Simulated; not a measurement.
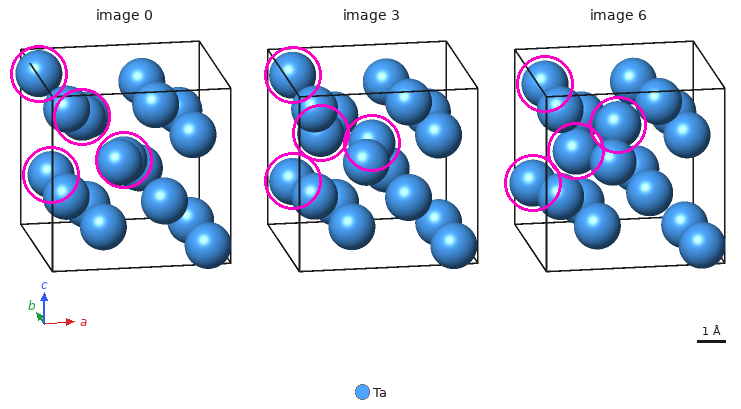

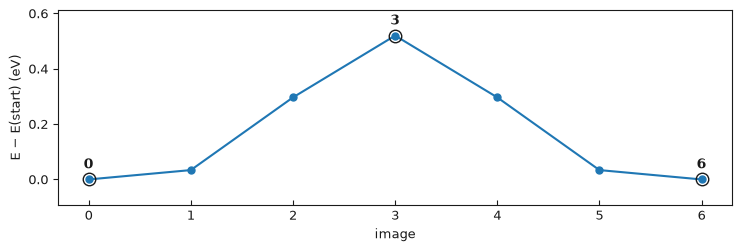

A search for the minimum-energy path of a defect cell of composition Ta (17 atoms in the cell) by the nudged elastic band. Images are numbered from 0 (start) to 6 (end). A spheres-only model of the simulation cell (origin moved), seen slightly off an axis. The atoms that move most are ringed.

Computed with an electronic-structure code, DFT PBE, scalar-relativistic, plane waves, PAW. Set-up: plane-wave cutoff 420 eV; k-point mesh 4 × 4 × 4; Gaussian smearing 0.1 eV; 5 movable images; climbing image.

Q: Read off the barrier and say what moves.

A: A Ta atom travels furthest, 1.33 Å from end to end, along +c, on a path that bends up to 0.12 Å away from the straight line. It doesn't move alone: Ta (1.29 Å) moves with it. The barrier is about 0.52 eV in both directions, with image 3 at the top; the ends have the same energy. The band converged in 14 iterations, with a climbing image at the top.

Limits of the set-up: the periodic images lie only 6.6 Å apart, so the values are limited by the cell's size.

Timing: the PBE path search behind this (17 atoms in its input) took 27 min of wall time on 4 threads of Intel Xeon 6975P-C (Granite Rapids), with a peak memory of 4.8 GiB. The host was shared, so the time is rough. The program was a development build.
